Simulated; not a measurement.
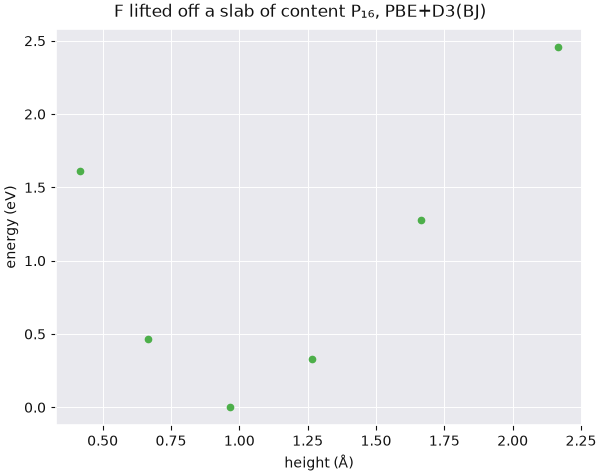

Plotted: energy against height for F lifted off a slab of content P₁₆.

The given structure:
```
CELL_PARAMETERS angstrom
6.64500 0.00000 0.00000
-1.66130 5.09580 0.00000
0.00000 0.00000 26.73450
ATOMIC_POSITIONS crystal
P 0.44681 0.78724 0.31794
P 0.94681 0.78724 0.31794
P 0.19681 0.78724 0.37346
P 0.69681 0.78724 0.37346
P 0.30319 0.21276 0.39587
P 0.80319 0.21276 0.39587
P 0.05319 0.21276 0.45139
P 0.55319 0.21276 0.45139
P 0.44356 0.77389 0.46083
P 0.94356 0.77389 0.46083
P 0.17821 0.71234 0.51538
P 0.67821 0.71234 0.51538
P 0.28193 0.12603 0.54457
P 0.78193 0.12603 0.54457
P 0.04485 0.17773 0.59525
P 0.54485 0.17773 0.59525
F 0.04485 0.92773 0.63140
```

Computed with an electronic-structure code: energy and normal force of an adatom against its height over the highest atom of the given rigid slab, above the lowest point of a coarse grid of places, energies count from that point, plane waves with PAW datasets, Γ-centred k mesh. Level: PBE with D3(BJ), no spin polarisation.

- wave cutoff: 420 eV
- k mesh: 5×6×1
- occupations: Gaussian
- smearing width: 0.1 eV
- boundary: dipole corrected
- adsorbate: F

From this curve and the settings, what does the calculation give for the force along normal at the same points?

The force along normal goes from 5.641 eV/Å at height 0.416 Å to −2.065 eV/Å at 2.166 Å, not monotonically, with a low of −2.560 eV/Å at 1.666 Å, and changes sign near 0.97 Å.

```tsv
height (Å)	force along normal (eV/Å)
0.416	5.641
0.666	3.263
0.966	0.001
1.266	-1.917
1.666	-2.560
2.166	-2.065
```

Limits of the calculation: no spin polarisation, a magnetic state may lie lower; without spin the lifted atom lies too high; xc potential rough in thin density.

Wall time of the runs with 17 atoms in the input: PBE+D3(BJ) single point (5 runs), 42 to 66 s each; PBE+D3(BJ) relaxation, 2.8 min. They ran on 2 threads of Arm Neoverse V2. Launch command: `dft run input.yaml --threads 2 --pin off --max-ram 5120MiB --backend cpu --events-out ev --progress --plain --runs-dir out`. This isn't a like-for-like benchmark. The hosts were shared with other jobs. The program was a development build.
